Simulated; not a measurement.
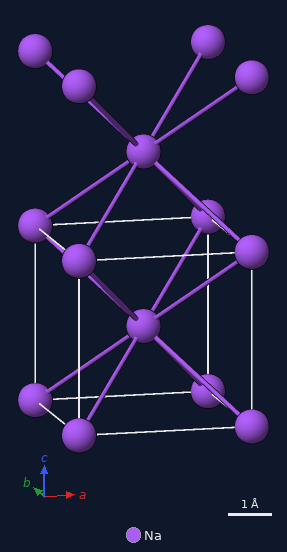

This is a symmetric starting cell of Na. The picture is a ball-and-stick view of the conventional cell (2 times the calculation's cell), repeated 1 × 1 × 2 with one cell outlined, seen slightly off an axis. Lengths and directions refer to the drawn axes.

Method: DFT PBEsol, scalar-relativistic, plane waves, PAW. Settings: plane-wave cutoff 420 eV; k-point mesh 14 × 14 × 14; occupations gaussian; smearing width 0.1 eV; no spin polarisation.

Change: All lengths are scaled by −3.8 % (volume −11.0 %), the atoms keeping their fractional coordinates. No relaxation follows. The starting cell wasn't computed here and needn't be at equilibrium, so the pressure needn't be due to the change alone.

Input file:
```yaml
crystal:
  lattice:
    - [-2.036463275, 2.036463275, 2.036463275]
    - [2.036463275, -2.036463275, 2.036463275]
    - [2.036463275, 2.036463275, -2.036463275]
  atoms:
    - { symbol: Na, position: [0.0, 0.0, 0.0] }
basis:
  ecutwfc: 420
kpoints:
  mp_grid: { grid: [14, 14, 14] }
hamiltonian:
  xc: pbesol
scf:
  occupations: { method: gaussian, width: 0.1 }
output:
  forces: true
  stress: true
  eigenvalues: true
  write_density: true
  write_potential: true
  elf: true
  volumetric_format: npy
```

Command:
```bash
dft run input.yaml --threads 1 --pin off --max-ram 1331MiB --backend cpu --events-out ev --progress --plain --runs-dir out
```

Predict the response.

The pressure is 0.6 GPa (not all of it need come from the change, since the unchanged cell can be under pressure at this level too). All forces vanish by symmetry. Near-neighbour distances before and after: Na–Na 3.668 → 3.527 Å. The space group stays Im-3m (No. 229).

The changed structure in the same view:

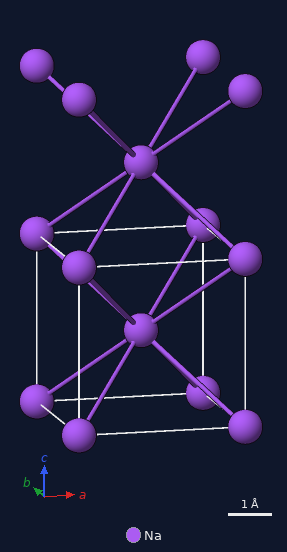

The PBEsol single point behind this took 8.7 s on one thread (processor not recorded). The program was a development build.
